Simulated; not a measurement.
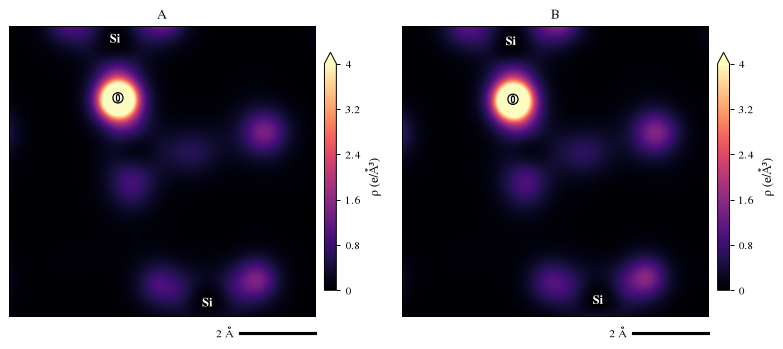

SiO2. The valence charge density (pseudo) of two cells that differ in size and shape, on the (111) plane of each (indices in the axes of the calculation cell), at one length scale and on one colour scale; one has 12.3 and the other 13.1 Å³ an atom.

Method: DFT LDA, scalar-relativistic, plane waves, PAW.

Core electrons are frozen (PAW), and the valence fields are smoothed inside the atomic spheres.

> Which is the denser cell? Describe the effect of the change.

Panel B is the smaller cell, by 6 % in volume. From the larger cell to the smaller, the shortest Si–O contact goes from 1.59 to 1.56 Å, and the density at its midpoint from 1.3 to 1.4 e/Å³; the pressure goes from 6 to 21 GPa; the Kohn–Sham gap goes from 5.6 eV to 5.9 eV.

Of two timed runs behind this (LDA single point; inputs of 9 atoms), the shorter needed 13 s of wall time and the longer 17 s, on 2 threads of AMD EPYC (Zen 3). The hosts were shared with other jobs. The program was a development build.
